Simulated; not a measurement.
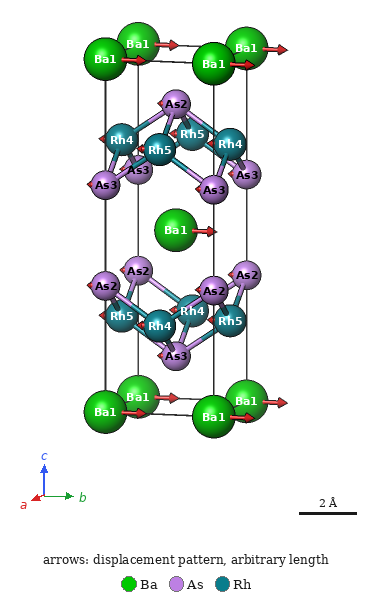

The lowest optical mode of a crystal of BaAs2Rh2, space group I4/mmm (No. 139), at the zone centre. The red arrows give the relative displacements of the atoms. The picture is a ball-and-stick view of the conventional cell (2 times the calculation's cell), seen slightly off an axis. Lengths and directions refer to the drawn axes. Only the shorter bonds are drawn.

All numbers below come from DFT PBEsol, scalar-relativistic, plane waves, PAW.

The input:
```yaml
crystal:
  lattice:
    - [-2.0182987587, 2.0182987587, 6.3555254333]
    - [2.0182987587, -2.0182987587, 6.3555254333]
    - [2.0182987587, 2.0182987587, -6.3555254333]
  atoms:
    - { symbol: Ba, position: [0.0, 0.0, 0.0] }
    - { symbol: As, position: [0.357204042, 0.357204042, 0.0] }
    - { symbol: As, position: [0.642795958, 0.642795958, 0.0] }
    - { symbol: Rh, position: [0.75, 0.25, 0.5] }
    - { symbol: Rh, position: [0.25, 0.75, 0.5] }
basis:
  ecutwfc: 420
kpoints:
  mp_grid: { grid: [12, 12, 12] }
hamiltonian:
  xc: pbesol
scf:
  occupations: { method: fermi_dirac, width: 0.15 }
output:
  eigenvalues: true
phonons:
  method: dfpt
  eigenvectors: true
```

Launched with:
```bash
dft run input.yaml --threads 2 --pin off --max-ram 7168MiB --backend cpu --events-out ev --progress --plain --runs-dir out
```

The frequencies depend somewhat on the k-mesh and the smearing.

Is the structure stable against all modes at this point?

Yes: this softest mode has a real frequency, and so have all others here. That speaks for this wave vector alone: the rest of the zone isn't judged here. This is the E_u mode (doubly degenerate; one member of the set is drawn) at 82 cm⁻¹, the lowest optical level, infrared-active by symmetry. The Ba sublattice moves against the Rh and As sublattices, along b; the kinetic energy is shared as Ba 72 %, Rh 21 %, As 7 %. In this calculation the crystal has no gap, so free carriers would screen its infrared response.

The PBEsol phonon run behind this took 15 min (wall time) on 2 threads of Arm Neoverse V1, with a peak memory of 4.2 GiB. The host was shared, and the program was a development build.
